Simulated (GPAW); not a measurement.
System: TbO₂ (space group Fm-3m).

Computed with GPAW 26.7.0: PAW DFT in plane waves, on a grid or in atomic orbitals, collinear spins; energies at scaled volumes of the given cell, shape and fractions fixed, counted from the fit's minimum, third-order Birch-Murnaghan fit. All runs: collinear spin.

| setting | value |
| --- | --- |
| k mesh | 6×6×6 |
| occupations | Fermi–Dirac |
| smearing width | 0.05 eV |
| wave cutoff | 800 eV |

Settings that differ: LDA: potentials JTH-PAW-2.0; PBE + D4: potentials GPAW-PAW-data-sets-(gpaw-data-1.2.1); PBE + D3(BJ): potentials GPAW-PAW-data-sets-(gpaw-data-1.2.1).

Predict the pressure against volume, with one curve for each functional. The cases: LDA; PBE + D4; PBE + D3(BJ).

The fitted equilibrium volumes, smallest first, are LDA 12.094, PBE + D4 12.507, PBE + D3(BJ) 12.523 Å³/atom. The fitted bulk moduli, smallest first, are PBE + D4 171.2, PBE + D3(BJ) 171.2, LDA 201.9 GPa. For LDA, the pressure falls from 19.49 GPa at volume 11.14 Å³/atom to −7.58 GPa at 12.56 Å³/atom, and changes sign near 12.06 Å³/atom. For PBE + D4, the pressure falls from 25.63 GPa at volume 11.14 Å³/atom to −0.98 GPa at 12.56 Å³/atom, and changes sign near 12.49 Å³/atom.

LDA:
```json
{"volume (Å³/atom)": "11.14", "pressure (GPa)": "19.49"}
{"volume (Å³/atom)": "11.38", "pressure (GPa)": "13.66"}
{"volume (Å³/atom)": "11.62", "pressure (GPa)": "8.42"}
{"volume (Å³/atom)": "11.85", "pressure (GPa)": "3.73"}
{"volume (Å³/atom)": "12.09", "pressure (GPa)": "-0.46"}
{"volume (Å³/atom)": "12.33", "pressure (GPa)": "-4.22"}
{"volume (Å³/atom)": "12.56", "pressure (GPa)": "-7.58"}
```

PBE + D4:
```json
{"volume (Å³/atom)": "11.14", "pressure (GPa)": "25.63"}
{"volume (Å³/atom)": "11.38", "pressure (GPa)": "19.94"}
{"volume (Å³/atom)": "11.62", "pressure (GPa)": "14.82"}
{"volume (Å³/atom)": "11.85", "pressure (GPa)": "10.21"}
{"volume (Å³/atom)": "12.09", "pressure (GPa)": "6.08"}
{"volume (Å³/atom)": "12.33", "pressure (GPa)": "2.36"}
{"volume (Å³/atom)": "12.56", "pressure (GPa)": "-0.98"}
```

PBE + D3(BJ):
```json
{"volume (Å³/atom)": "11.14", "pressure (GPa)": "26.00"}
{"volume (Å³/atom)": "11.38", "pressure (GPa)": "20.27"}
{"volume (Å³/atom)": "11.62", "pressure (GPa)": "15.13"}
{"volume (Å³/atom)": "11.85", "pressure (GPa)": "10.50"}
{"volume (Å³/atom)": "12.09", "pressure (GPa)": "6.34"}
{"volume (Å³/atom)": "12.33", "pressure (GPa)": "2.60"}
{"volume (Å³/atom)": "12.56", "pressure (GPa)": "-0.77"}
```

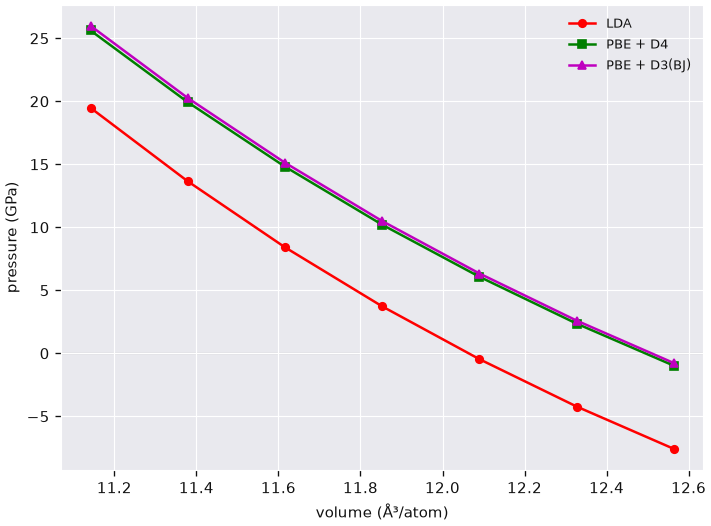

Limits of the calculation: compensation charges of f shells cut short; the fit and the printed pressures may not fully agree, or the minimum may lie near the end of the range (PBE + D3(BJ)); may lie on a higher state; outside data set cut short (LDA).

Wall times with 3 atoms in the input: PBE+D3(BJ) equation of state, 6.1 min; PBE+D4 equation of state, 6.2 min; LDA equation of state, 7.9 min. They ran on one thread of Arm Neoverse V2. Each time covers all that its run computed. The hosts were shared, so the times are rough.
